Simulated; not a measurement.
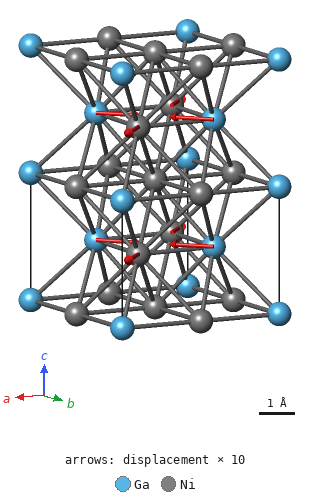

A relaxation of crystalline Ga3Ni5 (set up in Cmmm). The starting structure is drawn; red arrows show the displacements (the part carried along by the change of the cell is left out), 10 times their true length.

A ball-and-stick model of the cell of the calculation, repeated 1 × 1 × 2 with one cell outlined, seen from a free direction.

Theory: DFT PBE, scalar-relativistic, plane waves, PAW. Set-up: plane-wave cutoff 420 eV; k-point mesh 8 × 8 × 10; occupations gaussian; smearing width 0.1 eV; no spin polarisation; cell and atoms relaxed; force threshold 0.005 eV/Å; at most 80 steps.

### What happened in the run?

After 4 accepted moves (5 points after the start) the energy has fallen by 16.1 meV per atom. Largest force component: 0.58 eV/Å at the start, 0.0033 eV/Å at the end. The pressure goes from 0.28 to 0.01 GPa. The SCF was repeated once at an unchanged geometry on a basis and grid sized afresh for the cell, which shifted the energy by less than 0.05 meV per atom at most. The largest moves relative to the cell, 0.14 Å, are those of Ga atoms. Largest moves by element: Ga 0.14 Å, Ni 0.12 Å. The volume changes by +0.4 %, with a = b 5.046 → 5.069 Å (+0.4 %), c 3.770 → 3.750 Å (−0.5 %), γ 96.5° → 96.1°. Near-neighbour distances that change, for instance: Ga–Ni 2.591 → 2.493 Å, Ga–Ga 2.740 → 2.836 Å, Ni–Ni 2.561 → 2.648 Å, Ga–Ni 2.490 → 2.413 Å. The space group stays Cmmm (No. 65).

The PBE cell relaxation behind this (8 atoms in its input) took 13 min of wall time on 2 threads of AMD EPYC 7571. Launch command: `dft run input.yaml --threads 2 --pin off --max-ram 5120MiB --backend cpu --events-out ev --progress --plain --runs-dir out`. The host was shared, so the time is rough. The program was a development build.
